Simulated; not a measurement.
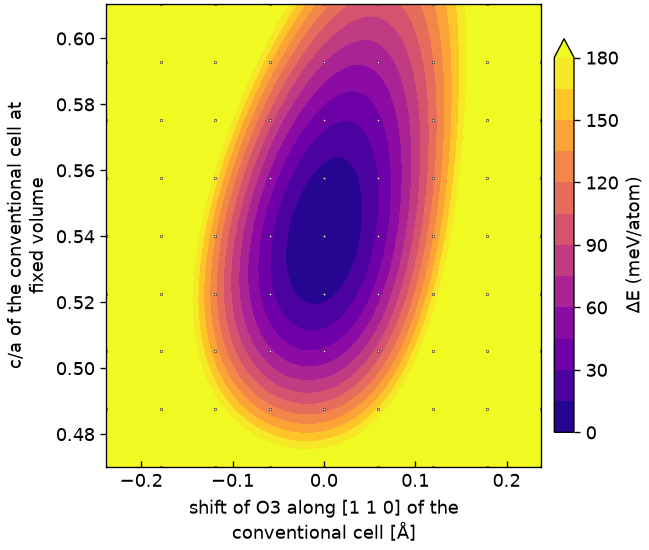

WO2 (P4_2/mnm, No. 136; 6 atoms in the cell). 
- The energy is mapped over a free internal coordinate and the cell.
- The first coordinate is: shift of O3 along [1 1 0] of the conventional cell, Cartesian (0.71 0.71 0), its symmetry partners moved as symmetry demands (measured in the relaxed cell); the second: c/a of the conventional cell at fixed volume.
- Nothing is relaxed (all other coordinates fixed).
- The grid has 9 × 9 points.
- Points are written as (first, second).
- Energies: meV/atom, counted from the lowest grid point.
- The runs have no spin polarisation; a magnetic state may lie lower.
- The calculation used DFT PBE, scalar-relativistic, plane waves, PAW. Settings: cutoff 520 eV, k-mesh 8×8×14 in the order of the run's cell vectors, gaussian smearing 0.15 eV, no spin polarisation.

Drawn: filled contours, dots at the grid points, one colour for all values above the top of the scale. Between grid points the surface is interpolated.

Question: Estimate the position of the minimum and the force constants in these coordinates.

Answer: The interpolated minimum is at the first coordinate ≈ 0.000 Å, the second coordinate ≈ 0.540. The curvatures there are about 111 eV/Å² and 400 eV, with a cross term of about −63 eV/Å (per cell of 6 atoms). Round the minimum the valley is somewhat tilted: raising the first coordinate shifts the best value of the second coordinate upwards (coupling k₁₂/√(k₁₁k₂₂) about −0.3).

PAW datasets: the set soft_1.

The run behind this (6 atoms in its input) took 14 min on 4 threads of Arm Neoverse N1. The command was `dft run input.yaml --threads 4 --pin off --max-ram 8192MiB --backend cpu --events-out ev --progress --plain --runs-dir out`. The host was shared with other jobs. The program was a development build.
